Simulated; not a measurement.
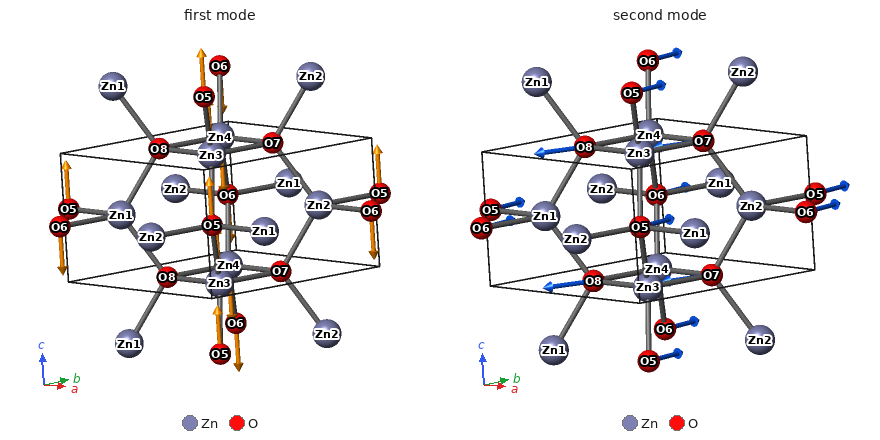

The system is ZnO (P4_2/mnm, No. 136; 8 atoms in the cell); the picture shows the reference structure; its two panels give the patterns of the first and the second mode as arrows. 
- The energy is mapped over two normal modes frozen in (zone-centre modes of the 8-atom cell of this scan).
- First axis: amplitude of mode 6 (81 cm⁻¹), largest displacement. Second axis: amplitude of mode 21 (503 cm⁻¹), largest displacement.
- Nothing is relaxed (the cell and all other modes fixed).
- The grid has 11 × 11 points; 36 points were computed and 85 follow by symmetry.
- Points are written as (first, second).
- All energies are given in eV per cell relative to the lowest grid point.
- Theory: DFT LDA, scalar-relativistic, plane waves, PAW. Settings: cutoff 520 eV, k-mesh 6×6×8 in the order of the run's cell vectors, gaussian smearing 0.05 eV, no spin polarisation.

Its coordinates:

```yaml
crystal:
  lattice:
    - [5.43840, 0.00000, 0.00000]
    - [0.00000, 5.43840, 0.00000]
    - [0.00000, 0.00000, 3.20550]
  atoms:
    - { symbol: Zn, position: [0.18228, 0.18228, 0.50000] }
    - { symbol: Zn, position: [0.81772, 0.81772, 0.50000] }
    - { symbol: Zn, position: [0.68228, 0.31772, 0.00000] }
    - { symbol: Zn, position: [0.31772, 0.68228, 0.00000] }
    - { symbol: O, position: [0.81784, 0.18216, 0.50000] }
    - { symbol: O, position: [0.18216, 0.81784, 0.50000] }
    - { symbol: O, position: [0.68216, 0.68216, 0.00000] }
    - { symbol: O, position: [0.31784, 0.31784, 0.00000] }
```

The input of one point:

```yaml
crystal:
  lattice:
    - [5.4384036343, 0.0, 0.0]
    - [0.0, 5.4384036343, 0.0]
    - [0.0, 0.0, 3.205497416]
  atoms:
    - { symbol: Zn, position: [0.1822819297, 0.1822819297, 0.5] }
    - { symbol: Zn, position: [0.8177180703, 0.8177180703, 0.5] }
    - { symbol: Zn, position: [0.6822819297, 0.3177180703, 0.0] }
    - { symbol: Zn, position: [0.3177180703, 0.6822819297, 0.0] }
    - { symbol: O, position: [0.8178374721, 0.1821625279, 0.5] }
    - { symbol: O, position: [0.1821625279, 0.8178374721, 0.5] }
    - { symbol: O, position: [0.6821625279, 0.6821625279, 0.0] }
    - { symbol: O, position: [0.3178374721, 0.3178374721, 0.0] }
basis:
  ecutwfc: 520.0
kpoints:
  mp_grid: { grid: [6, 6, 8] }
hamiltonian:
  xc: lda
  pseudopotentials: { kind: paw, paw: { folder: soft_1 } }
scf:
  occupations: { method: gaussian, width: 0.05 }
output:
  forces: true
  stress: true
  eigenvalues: true
```

Range: amplitude of mode 6 (81 cm⁻¹), largest displacement from −0.566 to 0.566 Å; amplitude of mode 21 (503 cm⁻¹), largest displacement from −0.099 to 0.099 Å.

Q: Predict the map.

A: The lowest grid point is at (0.000 Å, 0.000 Å). It is the only kind of minimum in the scanned range. The highest grid point, (−0.566 Å, −0.099 Å), lies 1.02 eV above the lowest. The gap on the k-mesh is 0.8 eV at the lowest point and runs from 0.7 to 0.9 eV over the map.

```tsv
second ↓, first →	−0.566	−0.453	−0.340	−0.226	−0.113	0.000	0.113	0.226	0.340	0.453	0.566
0.099	1.02	0.73	0.52	0.39	0.33	0.30	0.33	0.39	0.52	0.73	1.02
0.079	0.93	0.63	0.42	0.29	0.22	0.19	0.22	0.29	0.42	0.63	0.93
0.059	0.86	0.56	0.34	0.21	0.13	0.11	0.13	0.21	0.34	0.56	0.86
0.040	0.81	0.50	0.29	0.15	0.07	0.05	0.07	0.15	0.29	0.50	0.81
0.020	0.78	0.47	0.25	0.11	0.04	0.01	0.04	0.11	0.25	0.47	0.78
0.000	0.77	0.46	0.24	0.10	0.02	0.00	0.02	0.10	0.24	0.46	0.77
−0.020	0.78	0.47	0.25	0.11	0.04	0.01	0.04	0.11	0.25	0.47	0.78
−0.040	0.81	0.50	0.29	0.15	0.07	0.05	0.07	0.15	0.29	0.50	0.81
−0.059	0.86	0.56	0.34	0.21	0.13	0.11	0.13	0.21	0.34	0.56	0.86
−0.079	0.93	0.63	0.42	0.29	0.22	0.19	0.22	0.29	0.42	0.63	0.93
−0.099	1.02	0.73	0.52	0.39	0.33	0.30	0.33	0.39	0.52	0.73	1.02
```

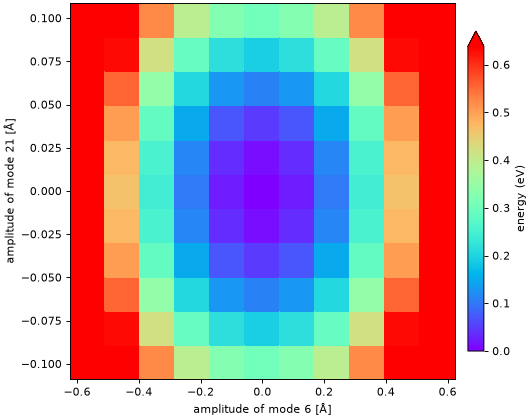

Drawn: one coloured cell a grid point, one colour for all values above the top of the scale.

Each point was launched as `dft run input.yaml --threads 4 --pin off --max-ram 8192MiB --backend cpu --events-out ev --progress --plain --runs-dir out`. Time for the 36 points that were run: 19 min on 4 threads of Arm Neoverse V1, on a shared host.
